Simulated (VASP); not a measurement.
```
Ga As
1.0
     5.65370    0.00000    0.00000
     0.00000    3.99777    0.00000
     0.00000    0.00000   29.99219
Ga As
8 8
Direct
  0.50000 0.50000 0.26674
  0.00000 0.00000 0.33338
  0.50000 0.50000 0.40003
  0.00000 0.00000 0.46668
  0.50000 0.50000 0.53332
  0.00000 0.00000 0.59997
  0.50000 0.50000 0.66662
  0.00000 0.00000 0.73326
  0.75000 0.00000 0.26674
  0.25000 0.50000 0.33338
  0.75000 0.00000 0.40003
  0.25000 0.50000 0.46668
  0.75000 0.00000 0.53332
  0.25000 0.50000 0.59997
  0.75000 0.00000 0.66662
  0.25000 0.50000 0.73326
```

Not relaxed (largest force 1.6 eV/Å).

All numbers below come from VASP 6.6.1, Kohn-Sham DFT of a periodic cell, PBEsol, VASP PAW PBE potentials, recommended.

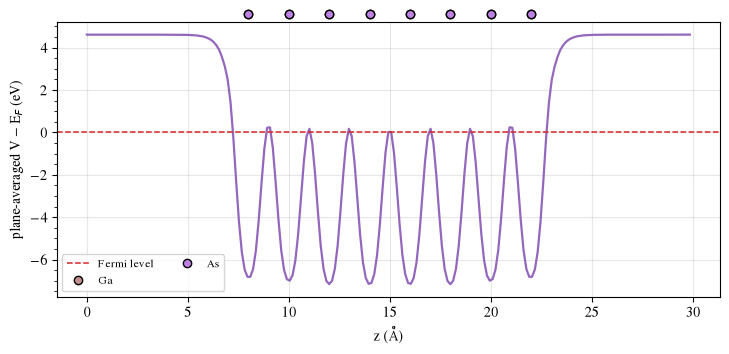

GaAs (slab). Plane average of the electrostatic potential (local pseudopotential plus Hartree) felt by an electron across the slab. Circles mark the heights of the atoms.

Core electrons are frozen (PAW), and the valence fields are smoothed inside the atomic spheres.

How far above the Fermi level of the calculation is the vacuum level?

Answer. 4.6 eV. The slab has a gap, so where the Fermi level lies in it, or at its edge, is a convention, and this isn't a work function in the metallic sense.

What are the slab's thickness and the vacuum gap?

Answer. The outermost nuclei are 14.0 Å apart, in 8 atomic planes; the rest of the cell's height, 16.0 Å, is vacuum.

Time and hardware: the VASP run behind this needed 8.9 min (wall time) on 8 MPI ranks of Intel Xeon Platinum 8375C (Ice Lake). The command was `mpirun -np 8 vasp_std > vasp.out`. The host was shared, so the time is rough.
